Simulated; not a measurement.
K

The calculation's input:

```
crystal:
  lattice:
    - [3.701, -5.524, 0.0]
    - [3.701, 5.524, 0.0]
    - [0.0, 0.0, 8.367]
  atoms:
    - { symbol: K, position: [0.5, 0.0, 0.25] }
    - { symbol: K, position: [0.0, 0.5, 0.75] }
    - { symbol: K, position: [0.0, 0.5, 0.25] }
    - { symbol: K, position: [0.5, 0.0, 0.75] }
    - { symbol: K, position: [0.0, 0.0, 0.0] }
basis:
  ecutwfc: 420
kpoints:
  mp_grid: { grid: [6, 6, 4] }
hamiltonian:
  xc: pbesol
scf:
  occupations: { method: gaussian, width: 0.1 }
output:
  forces: true
  stress: true
  eigenvalues: true
  write_density: true
  write_potential: true
  elf: true
  volumetric_format: npy
relax:
  adjacent_minimum: "off"
  f_tol: 0.01
  max_steps: 40
```

Command:

```sh
dft run input.yaml --threads 1 --pin off --max-ram 2560MiB --backend cpu --events-out ev --progress --plain --runs-dir out
```

Below, planes, directions and counts refer to the conventional cell (a = 7.40 Å, b = 11.05 Å, c = 8.37 Å, α = 90.00°, β = 90.00°, γ = 90.00°).

The fields are those of the run's last geometry, not of the input's.

Space group Cmmm; computed without spin polarisation.

Level of theory: DFT PBEsol, scalar-relativistic, plane waves, PAW.

**What can the converged valence pseudo-density and electron localisation function tell about the bonding?**

K–K (3.85 Å): ρ at the midpoint is about 0.03 e/Å³; the ELF is about 0.05 at the midpoint: no shared electron pair shows on this line.
K–K (4.02 Å): ρ at the midpoint is about 0.03 e/Å³; the ELF is about 0.15 at the midpoint; no shared electron pair shows on this line.

**Metal or insulator at this level of theory?**

It has no gap at the Fermi level in this calculation.

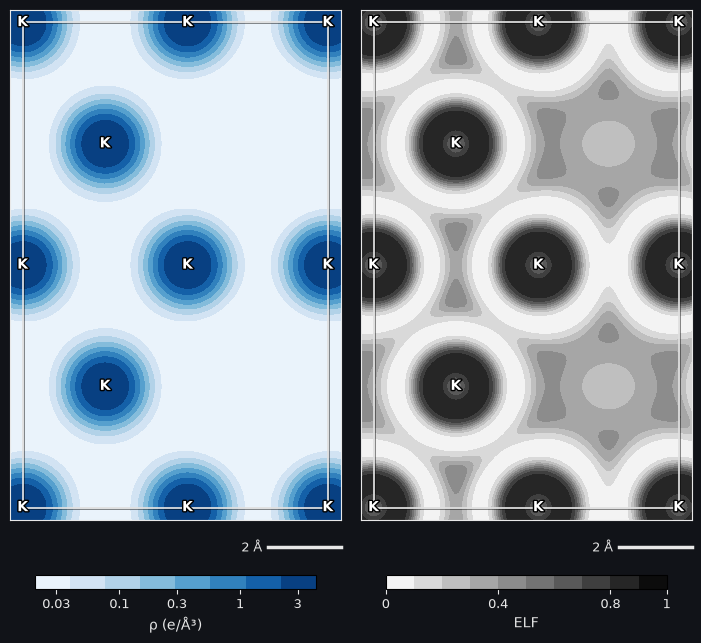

Computed valence pseudo-density and electron localisation function on the (11̄0) plane of the conventional cell, in this order. 

Time and hardware: the PBEsol relaxation behind this (5 atoms in its input) needed 83 s (wall time) on one thread of Arm Neoverse V1, with a peak memory of 0.61 GiB. The host was shared, and the program was a development build.
